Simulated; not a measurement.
System: Ti3Nb, space group Pm-3m, 4 atoms in the cell.

```xyz
4
Lattice="4.1334 0.0000 0.0000 0.0000 4.1334 0.0000 0.0000 0.0000 4.1334" Properties=species:S:1:pos:R:3 pbc="T T T"
Nb    0.0000    0.0000    0.0000
Ti    2.0667    2.0667    0.0000
Ti    2.0667    0.0000    2.0667
Ti    0.0000    2.0667    2.0667
```

Method: PBEsol, built-in PAW, no spin polarisation, no spin-orbit coupling, 7×7×7 k mesh, 420 eV cutoff, Fermi-Dirac smearing of 0.05 eV.

What will the band structure look like? The path is Γ–X–M–Γ–R–X|M–R.

A metal: 8 bands cross the Fermi level along this path. Bands cross the Fermi level on every line of the path. At X the nearest levels lie 0.32 eV below and 0.97 eV above the Fermi level.

The PAW data sets were made with another functional. With so many states at the Fermi level a magnetic or distorted state may lie lower. The cell is at −5 GPa in this functional. The cell comes from a database of computed structures, and whether it is the stable form of this composition wasn't checked.

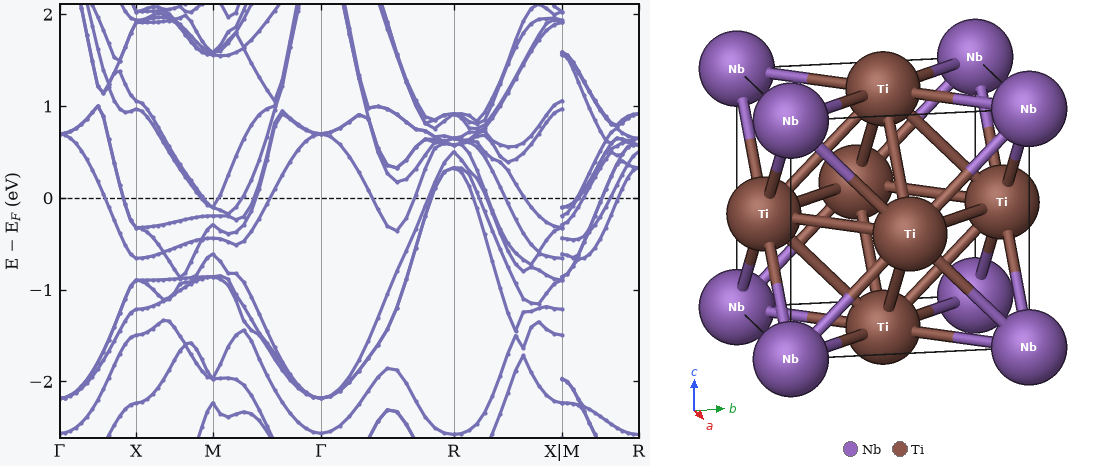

Band structure, beside the structure. Energies are counted from the Fermi level.

The PBEsol band structure behind this (4 atoms in its input) took 5.1 s of wall time on 2 threads of Intel Xeon Platinum 8259CL (Skylake/Cascade Lake), with a peak memory of 0.47 GiB. The host was shared with other jobs. The program was a development build.
